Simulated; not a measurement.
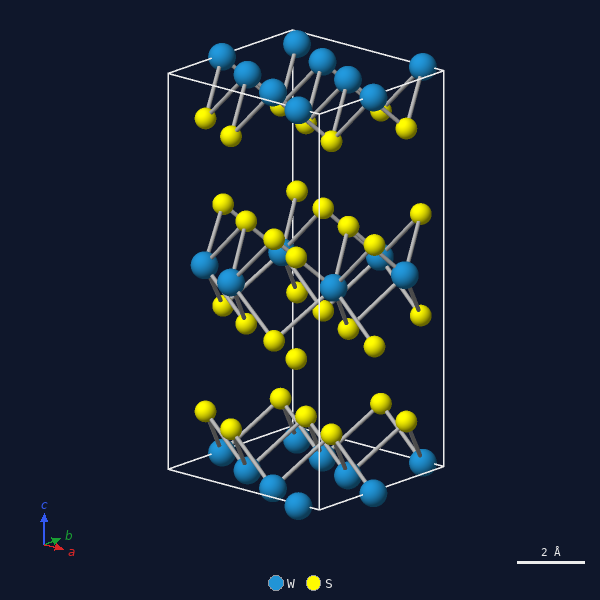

Structure drawing (ball-and-stick), viewed slightly off an axis. The supercell is outlined; an atom on or near a face, edge or corner is repeated at each equivalent position. The host is WS$_{2}$, in a cell of 42 sites, and the cell carries a charge of -1.

**Spot the defect.**

A tungsten vacancy. Around the empty site lie six S at about 2.4 Å.

Method used: unnamed code, DFT PBE+D3(BJ), scalar-relativistic, plane waves, PAW. It ran with E_cut = 420 eV, a 2×2×2 sampling of the Brillouin zone, Gaussian smearing of 0.01 eV, collinear spins.

**Is the defect magnetic?**

Yes, a net moment of 1.0 μB per cell in this solution, though bands are partly filled on the k-mesh, so it needn't be a moment of the defect.

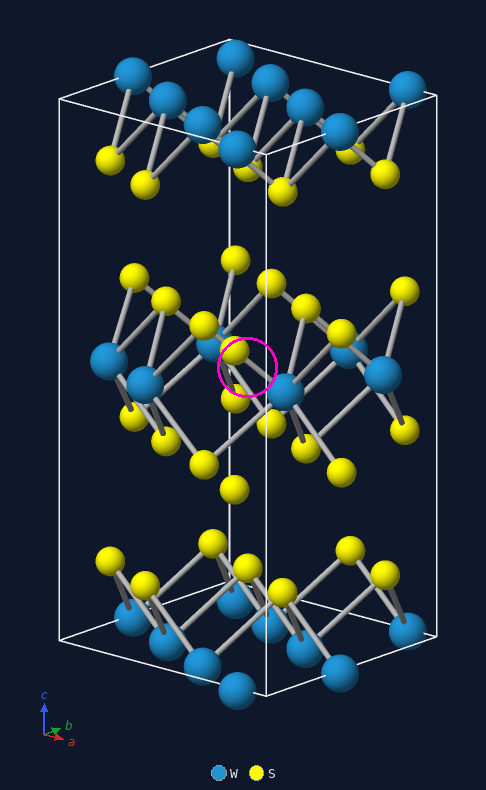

The same cell with a ring at the defect's site.

The atoms were relaxed in the host's cell with DFT PBE+D3(BJ), scalar-relativistic, plane waves, PAW.

Cost: the PBE+D3(BJ) relaxation behind this (41 atoms in its input) took 3.4 min of wall time on 4 threads (processor not recorded). The command was `dft run input.yaml --threads 4 --pin off --max-ram 6144MiB --backend cpu --events-out ev --progress --plain --runs-dir out`. The program was a development build.
